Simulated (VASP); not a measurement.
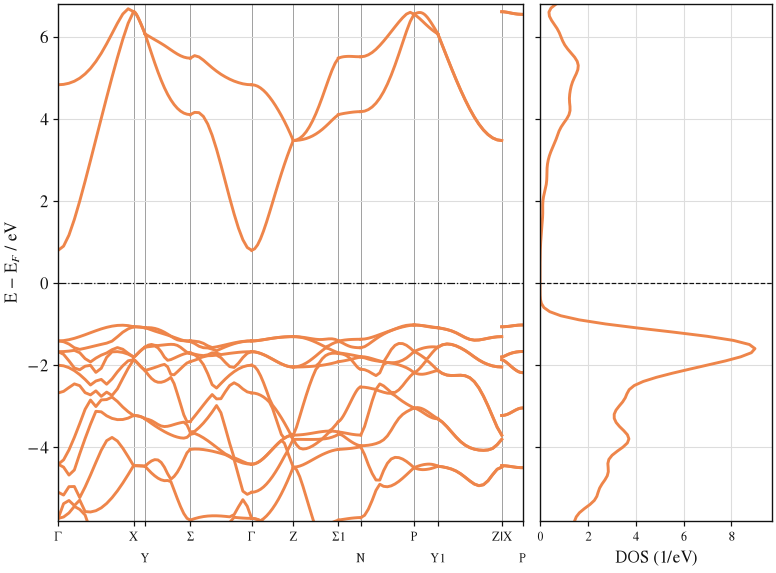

Band structure and density of states. Energies are counted from the Fermi level. The DOS curve is built from the levels of the k mesh with Gaussians 0.55 eV wide, which also blur the band edges; ripples of that width can come from the mesh.

Which Bravais lattice do the labels of the path belong to?

Answer. A body-centred tetragonal lattice: the path Γ–X–Y–Σ–Γ–Z–Σ1–N–P–Y1–Z|X–P runs through the special points of its Brillouin zone.

Calculation on SnO$_{2}$, space group I4_1/amd, 6 atoms in the primitive cell; a = 4.000 Å, c = 10.247 Å (tetragonal axes).

Computed with VASP: TPSS, VASP PAW PBE potentials, release 64 (Sn_d, O), no spin polarisation, no spin-orbit coupling, 9×9×9 k mesh, 520 eV cutoff.

What does the band structure say about the gap?

Answer. The bands leave a gap. The gap along this path is 1.82 eV and indirect, from the valence-band top at P to the conduction-band bottom at Γ; the smallest direct gap is 2.21 eV, at Γ. At X the top valence band lies only 0.04 eV lower.

How many bands meet at the valence-band top?

Answer. Two bands meet at the valence-band top at P: it is doubly degenerate (spin aside).

How much do the top valence band and the lowest conduction band disperse along the path?

Answer. The top valence band spans 0.6 eV and the lowest conduction band 5.8 eV.

The PAW data sets were made with another functional. LDA, GGA and most meta-GGA functionals understate gaps. The cell is at 6 GPa in this functional. The usual form of SnO2 is rutile. In reduced coordinates of the cell that was run, X is (−0.5, 0.5, 0), Y is (−0.5, 0.5, −0.076), Σ is (−0.288, 0.288, −0.288), Z is (0.5, 0.5, −0.5), Σ1 is (0.288, 0.712, −0.712), N is (0, 0.5, −0.5), P is (−0.25, 0.75, −0.25) and Y1 is (0.076, 0.924, −0.5).

The TPSS band structure behind this (6 atoms in its input) took 57 min on one MPI rank of AMD EPYC 9R45 (Zen 5). Launch command: `mpirun -np 1 vasp_std > vasp.out`. The host was shared with other jobs.
